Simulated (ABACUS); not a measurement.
# Energy of MgTe along an even scaling of the cell

System: MgTe (F-43m, 2 atoms in the cell).
Method: Kohn-Sham DFT of a periodic cell, PBE, PseudoDojo NC SR 0.4.1 PBE standard, no spin polarisation (ABACUS 3.10.1).

The 7 runs differ only in the geometry, by an even scaling of the cell at fixed fractional positions. The structure derives from a Materials Project entry.

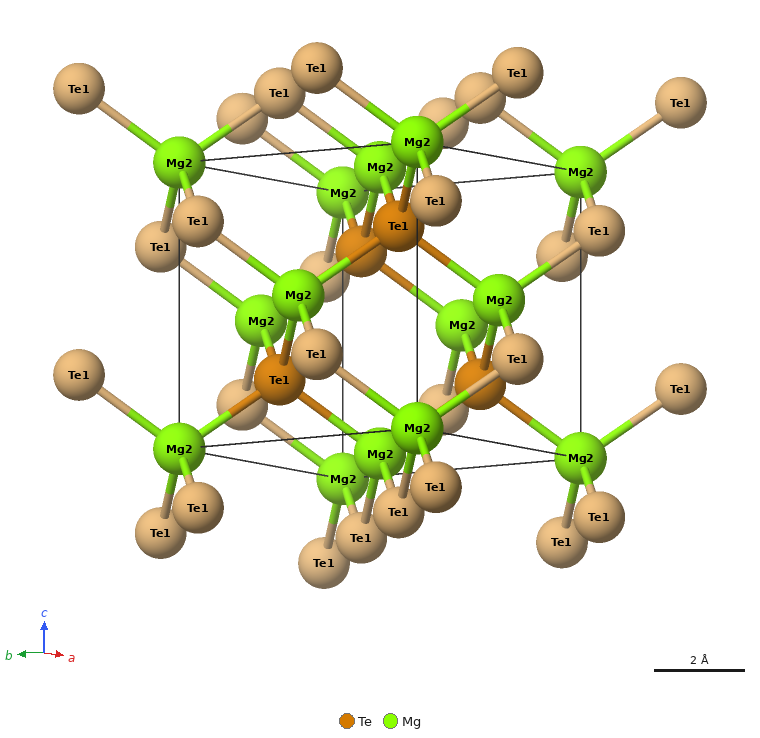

Figure 1. The structure of run 4 (ball-and-stick view of the cell 4 times as large as that of the calculation, set on its symmetry axes, seen at an oblique angle; neighbours outside the cell are drawn fainter; atoms are numbered from 1 in the order of the input).

### Input of run 4
```
INPUT_PARAMETERS
suffix              MgTe
calculation         scf
basis_type          pw
pseudo_dir          ./
symmetry            1
dft_functional      pbe
ecutwfc             84
pseudo_rcut         10
nspin               1
nbands              17
ks_solver           dav
smearing_method     fd
smearing_sigma      0.00367493
scf_thr             1e-08
scf_nmax            100
mixing_type         broyden
mixing_beta         0.7
cal_force           1
cal_stress          1
kpar                4
```

### File STRU of run 4
```
ATOMIC_SPECIES
Te 127.6000 Te.upf
Mg 24.3050 Mg.upf

LATTICE_CONSTANT
1.8897261246

LATTICE_VECTORS
0.0000000000 3.2319988239 3.2319988239
3.2319988239 0.0000000000 3.2319988239
3.2319988239 3.2319988239 0.0000000000

ATOMIC_POSITIONS
Direct

Te
0.0
1
0.2500000000 0.2500000000 0.2500000000 1 1 1

Mg
0.0
1
0.0000000000 0.0000000000 0.0000000000 1 1 1
```

### File KPT of run 4
```
K_POINTS
0
Gamma
7 7 7 0 0 0
```

Command:
```bash
OMP_NUM_THREADS=1 mpirun -np 4 abacus > log
```

Lattice vectors (Å) and fractional positions of run 4:
```
   0.000000    3.231999    3.231999
   3.231999    0.000000    3.231999
   3.231999    3.231999    0.000000
Te  0.250000  0.250000  0.250000
Mg  0.000000  0.000000  0.000000
```

Run 6 differs from it as follows:
```diff
-0.0000000000 3.2319988239 3.2319988239
-3.2319988239 0.0000000000 3.2319988239
-3.2319988239 3.2319988239 0.0000000000
+0.0000000000 3.2745300016 3.2745300016
+3.2745300016 0.0000000000 3.2745300016
+3.2745300016 3.2745300016 0.0000000000
```

### Results, with one run withheld

| run | volume per atom (Å³) | free energy per atom, from the lowest run given (meV) | pressure (GPa) | gap on the mesh (eV) |
| --- | --- | --- | --- | --- |
| 1 | 31.735 | 27.02 | 3.34 | 2.69 |
| 2 | 32.410 | 14.87 | 2.39 | 2.59 |
| 3 | 33.086 | 6.59 | 1.53 | 2.50 |
| 4 | 33.761 | 1.73 | 0.75 | 2.41 |
| 5 | 34.436 | 0.00 | 0.04 | 2.32 |
| 6 | 35.111 | ? | ? | ? |
| 7 | 35.787 | 4.74 | −1.17 | 2.16 |

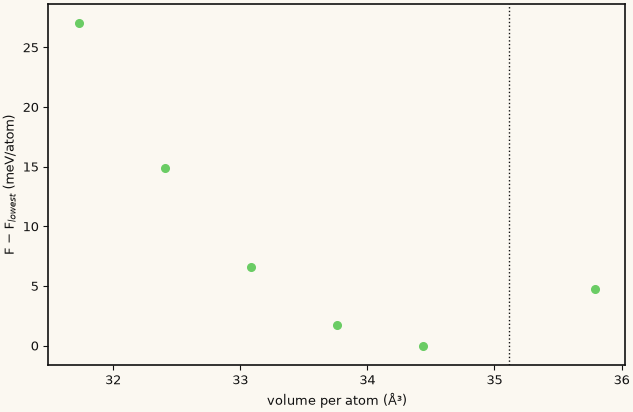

Figure 2. Free energy per atom of the runs given; the dotted line marks run 6.

Fit the runs given and predict run 6.

A cubic polynomial in V^(−2/3) (the Birch–Murnaghan form), fitted to the 6 runs given, misses them by at most 0.02 meV per atom. With x = V^(−2/3) − 0.09624 Å⁻², it reads F = 3.2563 + 3471.7 x + 9.2481e+05 x² + 8.866e+05 x³ (meV per atom). At run 6 it gives 1.10 meV per atom, and the run itself gives 1.09. The slope of the fit gives a pressure −dF/dV of −0.57 GPa there, and the run prints −0.59 GPa. The fit has its minimum at 34.501 Å³ per atom, where V d²F/dV² gives 33.8 GPa: the bulk modulus at this level, since symmetry fixes the shape and the positions. The gap on the mesh goes, without turning, from 2.69 eV in run 1 to 2.16 eV in run 7; run 6 has 2.24 eV. These are gaps of this functional on this mesh, which can miss the band edges; they aren't the measured gap.

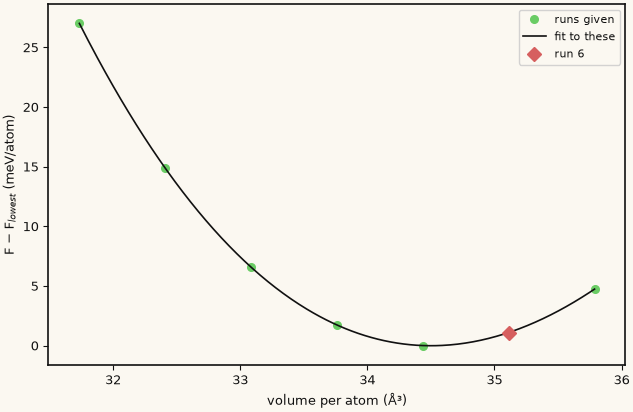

Figure 3. The fit and the withheld run.

### Some lines of the output (run 6)
```
[...]
                          Volume (Bohr^3) = 473.886
                             Volume (A^3) = 70.2225
 E_Fermi        0.3754761176         5.1086146627
 E_Fermi        0.3777748716         5.1398908156
 E_Fermi        0.3801782258         5.1725901266
 E_Fermi        0.3821356495         5.1992222427
 E_Fermi        0.3826377131         5.2060531683
 E_Fermi        0.3827814414         5.2080086918
 E_KS(sigma->0) -328.6391387820      -4471.3648732486
 E_Fermi        0.3827791685         5.2079777667
 final etot is -4471.3648732 eV
 EFERMI = 5.2079777667 eV
 TOTAL-PRESSURE: -5.940345 KBAR
 !FINAL_ETOT_IS -4471.3648732485617074 eV
```

Wall time of the runs with 2 atoms in the input: PBE single point, 4.7 s on 4 MPI ranks of AMD EPYC 9R45 (Zen 5); PBE equation of state (6 runs), 10 to 13 s each on 4 MPI ranks of Intel Xeon Platinum 8259CL (Skylake/Cascade Lake). This isn't a like-for-like benchmark. The hosts were shared with other jobs, which can slow a run.
